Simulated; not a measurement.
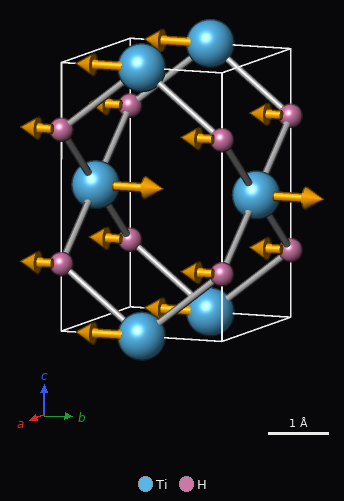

The lowest optical mode of solid TiH, space group P4₂/mmc (No. 131), at the zone centre. Displacements are drawn as orange arrows; their common scale and sign are arbitrary. A ball-and-stick model of the cell of the calculation, seen slightly off an axis.

Level of theory: DFT PBE, scalar-relativistic, plane waves, PAW. (plane-wave cutoff 420 eV; k-point mesh 16 × 16 × 10; occupations fermi dirac; smearing width 0.15 eV; no spin polarisation)

The frequencies depend somewhat on the k-mesh and the smearing.

Is the structure stable against all modes at this point?

Yes: this softest mode has a real frequency, and so have all others here. That speaks for this wave vector alone: the rest of the zone isn't judged here. This is the E_u mode (doubly degenerate; one member of the set is drawn) at 189 cm⁻¹, the lowest optical level, infrared-active by symmetry. All motion is along b; it mainly bends the H–Ti bonds; the kinetic energy is shared as Ti 99 %, H 1 %. In this calculation the crystal has no gap, so free carriers would screen its infrared response.

Cost: the PBE phonon run behind this took 2 min (wall time) on one thread of Intel Xeon Platinum 8488C (Sapphire Rapids), with a peak memory of 1.4 GiB. Command: `dft run input.yaml --threads 1 --pin off --max-ram 2560MiB --backend cpu --events-out ev --progress --plain --runs-dir out`. The host was shared with other jobs. The program was a development build.
